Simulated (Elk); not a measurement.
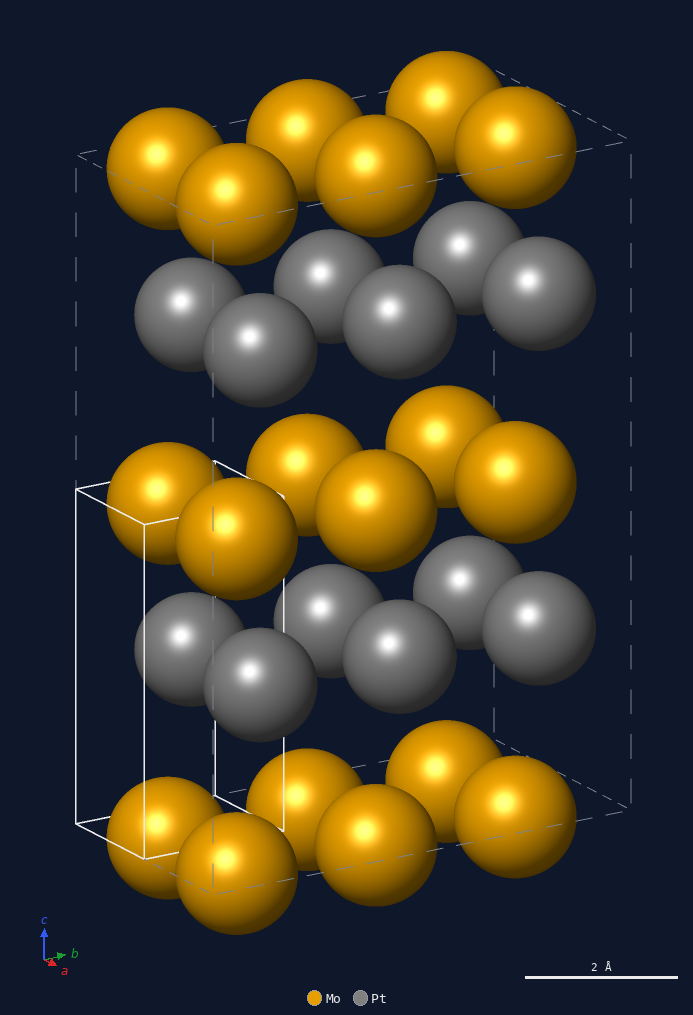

Drawn in the spheres-only manner and seen slightly off an axis. A block of 2×3×2 cells is shown, with one conventional unit cell in solid outline. Cell: a = 2.803 Å, b = 2.803 Å, c = 4.497 Å, α = 90.00°, β = 90.00°, γ = 120.00°.

State composition, symmetry and coordination.

The material is MoPt. The lattice is primitive hexagonal and the space group P-6m2 (No. 187). Cell content: 1 Mo, 1 Pt, that is 1 formula unit. Around each Mo lie six Mo and six Pt in an anticuboctahedral arrangement (about 2.8 Å to Mo, 2.8 Å to Pt). The coordination shell of Pt holds six Mo and six Pt in an anticuboctahedral arrangement (about 2.8 Å to Mo, 2.8 Å to Pt).

Provenance: a structure listed in the Materials Project. The cell was then strained or its atoms displaced on purpose. An electronic-structure calculation with Elk was run on it.

Timing: the Elk run behind this (2 atoms in its input) took 2.2 min of wall time on one thread of Arm Neoverse V1. The command was `OMP_NUM_THREADS=1 elk`. The host was shared with other jobs.
